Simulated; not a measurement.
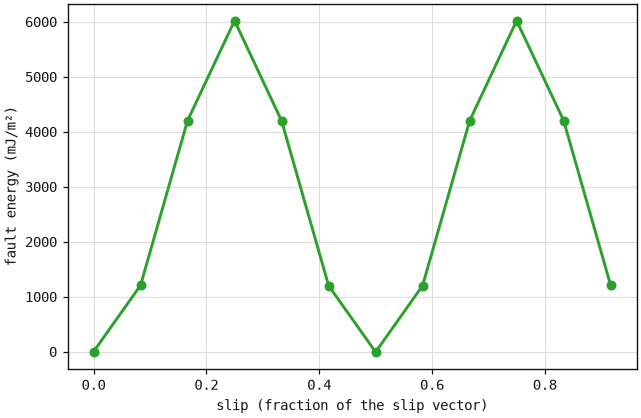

Plotted: fault energy against slip for Al₃GaN₄, space group P-43m (No. 215).

Structure:
```yaml
crystal:
  lattice:
    - [0.00000, -4.40124, 0.00000]
    - [0.00000, 0.00000, -4.40124]
    - [8.80247, 0.00000, 0.00000]
  atoms:
    - { symbol: Al, position: [0.50000, 0.00000, 0.93890] }
    - { symbol: Al, position: [0.50000, 0.00000, 0.43890] }
    - { symbol: Al, position: [0.00000, 0.50000, 0.93890] }
    - { symbol: Al, position: [0.00000, 0.50000, 0.43890] }
    - { symbol: Al, position: [0.50000, 0.50000, 0.18890] }
    - { symbol: Al, position: [0.50000, 0.50000, 0.68890] }
    - { symbol: Ga, position: [0.00000, 0.00000, 0.18890] }
    - { symbol: Ga, position: [0.00000, 0.00000, 0.68890] }
    - { symbol: N, position: [0.25554, 0.74446, 0.06113] }
    - { symbol: N, position: [0.25554, 0.74446, 0.56113] }
    - { symbol: N, position: [0.74446, 0.25554, 0.06113] }
    - { symbol: N, position: [0.74446, 0.25554, 0.56113] }
    - { symbol: N, position: [0.25554, 0.25554, 0.81667] }
    - { symbol: N, position: [0.25554, 0.25554, 0.31667] }
    - { symbol: N, position: [0.74446, 0.74446, 0.81667] }
    - { symbol: N, position: [0.74446, 0.74446, 0.31667] }
```

Computed with an electronic-structure code: rigid slide of a crystal across a plane by tilting cell vector c, one fault a cell, unrelaxed, by plane-wave density functional theory with PAW datasets, free energies less that of the undisturbed cell; scalar-relativistic. Level: r2SCAN, no spin polarisation.

```csv
setting,value
wave cutoff,500 eV
k mesh,5×5×3
occupations,Gaussian
smearing width,0.05 eV
k shift,"(0, 0, 0) (mesh steps)"
start,relaxed
height of the cut,0 (fraction of cell vector c)
slip vector,"(1, -1) (multiples of cell vectors a and b)"
```

The points at slip 0.5833, 0.6667, 0.75, 0.8333 and 0.9167 follow from computed ones by symmetry.

How high is the barrier to slip, and is there a metastable fault?

Answer. The highest fault energy among the points, a lower bound to the barrier to rigid slip along this vector, is 6020 mJ/m² at slip 0.25; at slip 0.5 the energy lies below that of the undisturbed crystal (−5.7 mJ/m²), which is therefore not the lowest state along this slip.

What does the calculation give for the spacing at cut?

Answer. 1.08 Å.

Note: odd k mesh can miss points on the zone edge.

Run times: 7 of the runs behind this (r2SCAN single point; inputs of 16 atoms) needed 19 to 29 s of wall time each (median 27 s), on 2 threads of Arm Neoverse V2. Launch command: `dft run input.yaml --threads 2 --pin off --max-ram 5120MiB --backend cpu --events-out ev --progress --plain --runs-dir out`. The hosts were shared, so the times are rough. The program was a development build.
